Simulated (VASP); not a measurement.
## MoSi2: a changed input and its effect

System: MoSi2 (3 atoms in the cell).
Method of run 1: Kohn-Sham DFT of a periodic cell, PBE, VASP PAW PBE potentials, recommended, no spin polarisation (VASP 6.6.1).

The structure derives from an entry of the Crystallography Open Database. 

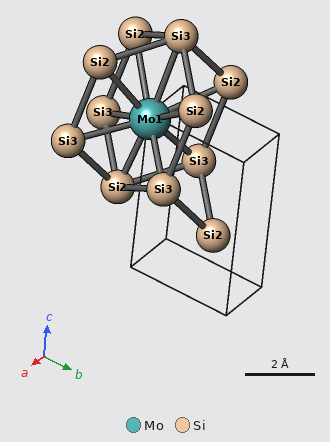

Figure 1. The input geometry (ball-and-stick view of the cell of the calculation, set on other vectors, seen slightly off an axis; bonded neighbours outside the cell are drawn too; atoms are numbered from 1 in the order of the input).

INCAR, run 1:
```
ADDGRID = F ; ALGO = Normal
EDIFF = 1E-8 ; ENCUT = 900
GGA = PE ; ISIF = 2
ISMEAR = 1 ; LASPH = T
LCHARG = F ; LREAL = F
LWAVE = F ; NBANDS = 18
NELM = 100 ; PREC = Accurate
SIGMA = 0.1
```

KPOINTS, run 1:
```
k-points
0
Gamma
  15 15 15
```

POSCAR, run 1:
```
Si2Mo
1.0
   -1.6000000000      1.6000000000      3.9305000000
    1.6000000000     -1.6000000000      3.9305000000
    1.6000000000      1.6000000000     -3.9305000000
Mo Si
1 2
Direct
   -0.0128720000      0.0152880000      0.0344780000
    0.6968840000      0.6719970000      0.0123430000
    0.3571860000      0.3365870000      0.0211040000
```

Launched with:
```bash
cat potpaw_PBE.64/Mo_sv/POTCAR potpaw_PBE.64/Si/POTCAR > POTCAR
mpirun -np 1 vasp_std > vasp.out
```

Hardware: 1 thread of Intel Xeon @ 2.90GHz (Ice Lake), 64 GiB of memory available, shared host.

OSZICAR and lines of OUTCAR (run 1):
```
N       E                     dE             d eps       ncg     rms          rms(c)
DAV:   1     0.165448129609E+03    0.16545E+03   -0.15409E+04 60768   0.178E+03
DAV:   2    -0.188028049581E+02   -0.18425E+03   -0.18024E+03 69092   0.377E+02
DAV:   3    -0.238220955580E+02   -0.50193E+01   -0.49559E+01 77550   0.520E+01
DAV:   4    -0.238577389796E+02   -0.35643E-01   -0.35575E-01 70698   0.446E+00
DAV:   5    -0.238579737319E+02   -0.23475E-03   -0.23474E-03 72796   0.414E-01    0.219E+01
DAV:   6    -0.230787384269E+02    0.77924E+00   -0.56986E+00 64396   0.156E+01    0.496E+00
DAV:   7    -0.229514508762E+02    0.12729E+00   -0.91945E-01 63498   0.572E+00    0.459E+00
DAV:   8    -0.229156921623E+02    0.35759E-01   -0.10986E-01 66124   0.245E+00    0.542E-01
DAV:   9    -0.229147548999E+02    0.93726E-03   -0.29050E-03 72476   0.447E-01    0.255E-01
DAV:  10    -0.229146758996E+02    0.79000E-04   -0.45702E-04 67658   0.177E-01    0.767E-02
DAV:  11    -0.229146760595E+02   -0.15996E-06   -0.69858E-05 67410   0.652E-02    0.229E-02
DAV:  12    -0.229146753904E+02    0.66913E-06   -0.80475E-06 68216   0.188E-02    0.746E-03
DAV:  13    -0.229146748202E+02    0.57018E-06   -0.19174E-06 66294   0.104E-02    0.946E-04
DAV:  14    -0.229146747768E+02    0.43383E-07   -0.76172E-08 67042   0.213E-03    0.376E-04
DAV:  15    -0.229146747405E+02    0.36333E-07   -0.24509E-09 34812   0.385E-04    0.201E-04
DAV:  16    -0.229146747221E+02    0.18453E-07   -0.36996E-10 33630   0.174E-04    0.269E-05
DAV:  17    -0.229146747217E+02    0.30377E-09   -0.52386E-11 32866   0.687E-05
   1 F= -.22914675E+02 E0= -.22914664E+02  d E =-.312959E-04
[... from OUTCAR:]
  free energy    TOTEN  =       -22.91467472 eV
  energy without entropy =      -22.91464343  energy(sigma->0) =      -22.91466429
 E-fermi :  12.2711     XC(G=0): -12.4133     alpha+bet :-19.6812
  free  energy   TOTEN  =       -22.9146747217 eV
  energy  without entropy=      -22.9146434258  energy(sigma->0) =      -22.91466429
```

For run 2 the input was changed thus:
```diff
-   -0.0128720000      0.0152880000      0.0344780000
-    0.6968840000      0.6719970000      0.0123430000
-    0.3571860000      0.3365870000      0.0211040000
+    0.0000000000      0.0000000000      0.0000000000
+    0.6670000000      0.6670000000      0.0000000000
+    0.3330000000      0.3330000000      0.0000000000
```

Predict how the results change.

With the same functional and potentials, run 2 lies 112.6 meV per atom lower. The pressure goes from 6.47 to 2.43 GPa. The largest force goes from 2.880 to 0.284 eV/Å. The number of SCF iterations is the same. The irreducible k-points go from 1688 to 288. On the same kind of shared host run 2 took about 0.18 times as long.

OSZICAR and lines of OUTCAR (run 2):
```
N       E                     dE             d eps       ncg     rms          rms(c)
DAV:   1     0.173736622423E+03    0.17374E+03   -0.15330E+04 10368   0.179E+03
DAV:   2    -0.190151855764E+02   -0.19275E+03   -0.18861E+03 11946   0.376E+02
DAV:   3    -0.241272485069E+02   -0.51121E+01   -0.50484E+01 13132   0.523E+01
DAV:   4    -0.241637555822E+02   -0.36507E-01   -0.36454E-01 12062   0.446E+00
DAV:   5    -0.241639956844E+02   -0.24010E-03   -0.24009E-03 12200   0.408E-01    0.214E+01
DAV:   6    -0.234145404317E+02    0.74946E+00   -0.58847E+00 10946   0.157E+01    0.467E+00
DAV:   7    -0.232875174033E+02    0.12702E+00   -0.90076E-01 10820   0.571E+00    0.444E+00
DAV:   8    -0.232531871207E+02    0.34330E-01   -0.99483E-02 11220   0.235E+00    0.448E-01
DAV:   9    -0.232525016207E+02    0.68550E-03   -0.19418E-03 12430   0.368E-01    0.253E-01
DAV:  10    -0.232524618115E+02    0.39809E-04   -0.50712E-04 11554   0.193E-01    0.528E-02
DAV:  11    -0.232524498467E+02    0.11965E-04   -0.17339E-04 11358   0.989E-02    0.420E-02
DAV:  12    -0.232524468399E+02    0.30068E-05   -0.26218E-05 11018   0.364E-02    0.825E-03
DAV:  13    -0.232524462442E+02    0.59577E-06   -0.13018E-06 11244   0.964E-03    0.252E-03
DAV:  14    -0.232524460754E+02    0.16873E-06   -0.46462E-08  9992   0.148E-03    0.578E-04
DAV:  15    -0.232524460394E+02    0.36048E-07   -0.42679E-09  5864   0.481E-04    0.815E-04
DAV:  16    -0.232524460554E+02   -0.15960E-07   -0.98824E-10  5664   0.231E-04    0.102E-04
DAV:  17    -0.232524460556E+02   -0.24784E-09   -0.56601E-11  5538   0.617E-05
   1 F= -.23252446E+02 E0= -.23252363E+02  d E =-.249313E-03
[... from OUTCAR:]
  free energy    TOTEN  =       -23.25244606 eV
  energy without entropy =      -23.25219674  energy(sigma->0) =      -23.25236295
 E-fermi :  12.2632     XC(G=0): -12.4278     alpha+bet :-19.6812
  free  energy   TOTEN  =       -23.2524460556 eV
  energy  without entropy=      -23.2521967427  energy(sigma->0) =      -23.25236295
```

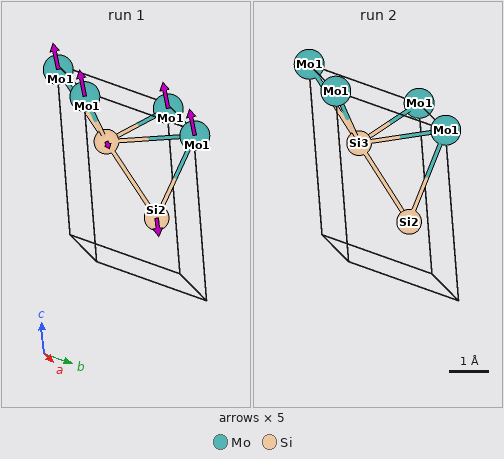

Figure 2. The two input geometries at one scale (ball-and-stick view of the reduced cell, seen slightly off an axis). The pink arrows on the first give the shifts of the atoms relative to the cell, with their mean removed, magnified 5 times. Mo1 moves most: 0.15 Å. Largest moves by element: Mo 0.15 Å, Si 0.10 Å. (The mean shift of all atoms is removed.) The cell stays as it was. Among the contacts that change: Mo1–Si2 2.831 → 2.616 Å, Mo1–Si3 2.446 → 2.616 Å, Si2–Si3 2.688 → 2.626 Å.

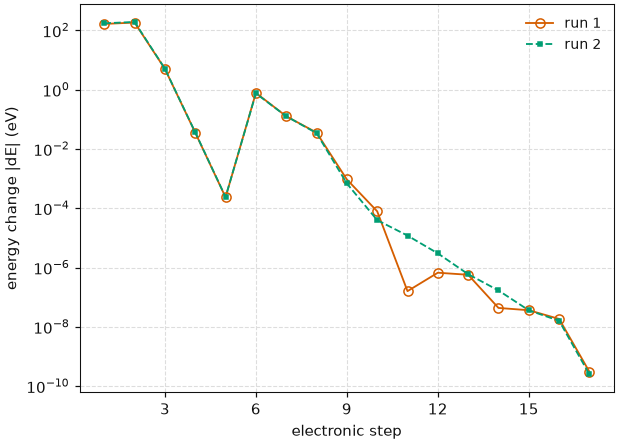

Figure 3. Convergence of the two runs: energy change |dE| against the electronic step. Run 1 takes 17 steps in all, and run 2 takes 17.

The two runs side by side:

| quantity | run 1 | run 2 |
| --- | --- | --- |
| outcome | converged | converged |
| free energy per atom (eV) | −7.6382 | −7.7508 |
| gap on the mesh (eV) | 0.00 | 0.00 |
| pressure (GPa) | 6.47 | 2.43 |
| largest force (eV/Å) | 2.880 | 0.284 |
| SCF iterations | 17 | 17 |
| irreducible k-points | 1688 | 288 |
| plane waves at Γ | 2486 | 2486 |

For run 1: The cell is under a pressure of 6.5 GPa at this level, so it is not at its volume of zero pressure.

Run times: of two timed runs behind this (PBE single point; inputs of 3 atoms), the shorter took 8.9 min of wall time and the longer 50 min, on one MPI rank of Intel Xeon Platinum 8375C (Ice Lake). The machines were shared, so the times are rough.
